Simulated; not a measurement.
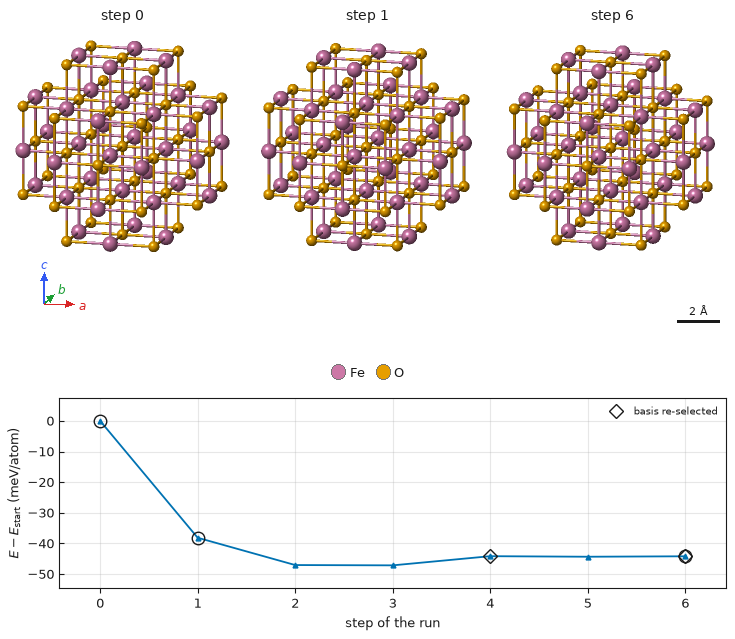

Frames of a relaxation of solid FeO (set up in Fm-3m), marked on the history of the run. Style: ball-and-stick. Shown: the conventional cell (4 times the calculation's cell), slightly off an axis. Lengths and directions refer to the drawn axes.

The run lets cell and atoms move.

Level of theory: Kohn-Sham DFT of a periodic cell, LDA, built-in PAW.

The input:
```yaml
crystal:
  lattice:
    - [0.0, 2.1554, 2.1554]
    - [2.1554, 0.0, 2.1554]
    - [2.1554, 2.1554, 0.0]
  atoms:
    - { symbol: Fe, position: [0.0, 0.0, 0.0], spin: 3.0 }
    - { symbol: O, position: [0.5, 0.5, 0.5] }
hamiltonian:
  xc: lda
  pseudopotentials: { kind: paw }
magnetization:
  spin_polarized: true
kpoints:
  mp_grid: { grid: [8, 8, 8] }
scf:
  occupations: { method: fermi_dirac, width: 0.05 }
output:
  forces: true
  stress: true
  eigenvalues: true
relax:
  f_tol: 0.01
  max_steps: 40
  cell: { stress_tol: 0.05 }
```

Run as
```bash
dft run input.yaml --threads 2 --pin off --max-ram 5632MiB --backend cpu --events-out ev --progress --plain --runs-dir out
```

Describe the path.

The atoms keep their places relative to the cell (all moves are under 0.005 Å). The drawn cell changes as follows: a = b = c 4.311 → 4.181 Å (−3.0 %); the volume changes by −8.8 %. Near-neighbour distances that change, for instance: Fe–O 2.155 → 2.090 Å. The space group stays Fm-3m (No. 225). After 4 accepted moves (6 points after the start) the energy has fallen by 44.2 meV per atom. All forces vanish by symmetry, so only the cell relaxes. The pressure goes from −15.58 to 0.01 GPa. At 2 points the geometry stayed and the basis and grid were re-selected for the new cell (energy shift of 3.0 meV per atom at most each time). The run took 5.4 s on 2 threads of Arm Neoverse V2 (shared host), peak memory 0.29 GiB. Energy changes below include the shifts from bases selected anew. From step 0 to 1: volume −5.1 %, energy −38.1 meV per atom. From step 1 to 6: volume −3.9 %, energy −6.1 meV per atom.

Limits of the set-up: only the magnetic order of this start and cell was tried (total moment 3.8 μB per cell).
